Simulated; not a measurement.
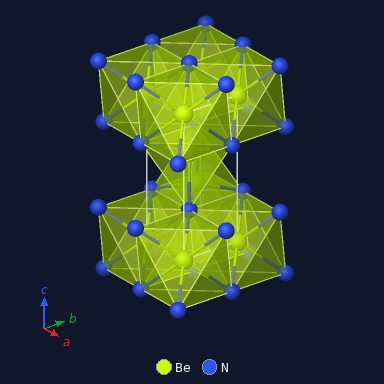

System: Be₃N₂, space group P-3m1 (No. 164). The picture shows the cell.

Structure:
```xyz
5
Lattice="2.8178 0.0000 0.0000 -1.4089 2.4403 0.0000 0.0000 0.0000 4.6670" Properties=species:S:1:pos:R:3 pbc="T T T"
Be    0.0000    0.0000    0.0000
Be    1.4089    0.8134    3.0319
Be    0.0000    1.6268    1.6352
N     0.0000    1.6268    3.4865
N     1.4089    0.8134    1.1805
```

How it was computed, with an electronic-structure code: biaxial strain in the xy plane and strain along z of a crystal, fractional coordinates fixed, by plane-wave density functional theory with PAW datasets, free energies less that of the undisturbed cell. Level: PBE with D3(BJ), no spin polarisation.

wave cutoff 420 eV; k mesh 9×9×6; occupations Gaussian; smearing width 0.05 eV; k shift (0, 0, 0) (mesh steps); start as given.

Predict the map of the energy change over strain zz and strain xx = yy. The grid: strain zz −0.08, −0.04, 0, 0.04, 0.08 ; strain xx = yy −0.08, −0.04, 0, 0.04, 0.08.

At the origin the energy is lower than all eight neighbouring grid points, so a minimum lies at or close to the given structure. The energy change is least, 0 meV/atom, at strain zz of 0 and strain xx = yy of 0, and largest, 275 meV/atom, at strain zz of 0.08 and strain xx = yy of 0.08. Near the origin the softest direction lies along strain zz, turned by about 8° so that strain xx = yy takes the opposite sign; the curvature across the valley is 3.3 times that along it.

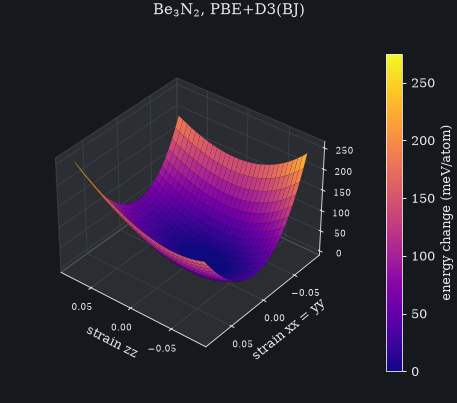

Limits of the calculation: odd k mesh can miss points on the zone edge; reference crystal is not relaxed.

Run times: 25 of the runs behind this (PBE+D3(BJ) single point; inputs of 5 atoms) took 1 to 2 s of wall time each (median 1.3 s), on one thread (processor not recorded). Launch command: `dft run input.yaml --threads 1 --pin off --max-ram 1228MiB --backend cpu --events-out ev --progress --plain --runs-dir out`. The program was a development build.
